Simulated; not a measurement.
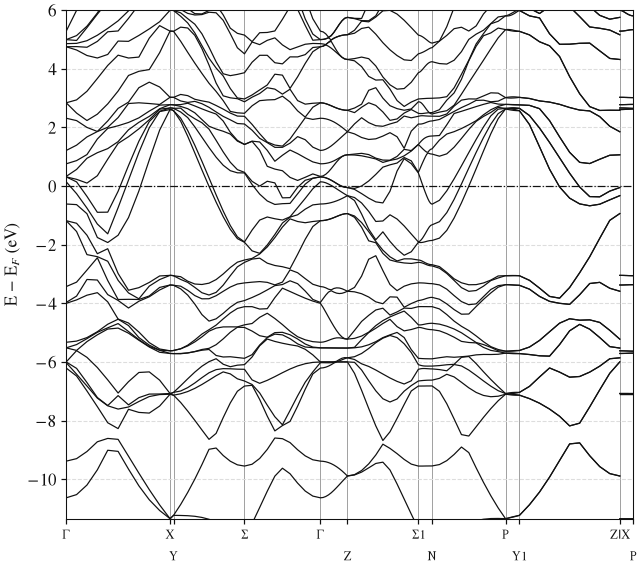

Band structure. Energies are counted from the Fermi level.

Question: Which system does the plot belong to?
A. GdPd₃, space group Pm-3m (No. 221), 4 atoms in the cell (cubic a = 4.080 Å); PBEsol
B. WB, space group I4_1/amd, 8 atoms in the primitive cell (a = 3.115 Å, c = 16.930 Å (tetragonal axes)); r2SCAN
C. bcc Au, space group Im-3m (No. 229), 1 atom in the primitive cell (cubic a = 3.315 Å); LDA+SOC

Answer: B. A metal: bands cross the Fermi level along this path. At Y1 the nearest levels lie 3.06 eV below and 2.57 eV above the Fermi level. A body-centred tetragonal lattice: the path Γ–X–Y–Σ–Γ–Z–Σ1–N–P–Y1–Z|X–P runs through the special points of its Brillouin zone.

Level of theory: r2SCAN, built-in PAW, no spin polarisation, no spin-orbit coupling, 12×12×12 k mesh, 500 eV cutoff, Fermi-Dirac smearing of 0.05 eV.

Spin-orbit coupling is left out, which matters for W. The PAW data sets were made with another functional. The cell is at 6 GPa in this functional. Bands are joined in order of energy, so crossings between the computed points show as kinks or gaps. In reduced coordinates of the cell that was run, X is (−0.5, 0.5, 0), Y is (−0.5, 0.5, −0.017), Σ is (−0.258, 0.258, −0.258), Z is (0.5, 0.5, −0.5), Σ1 is (0.258, 0.742, −0.742), N is (0, 0.5, −0.5), P is (−0.25, 0.75, −0.25) and Y1 is (0.017, 0.983, −0.5).

Wall-clock times: LDA band structure with spin-orbit coupling, 3.3 s on 2 threads of Arm Neoverse V2; PBEsol band structure (4 atoms), 12 s on 2 threads of Intel Xeon Platinum 8375C (Ice Lake); r2SCAN band structure (8 atoms), 73 s on 4 threads of Intel Xeon at 2.5 GHz (Skylake/Cascade Lake). Each time covers all that its run computed. The hosts were shared, and the program was a development build.
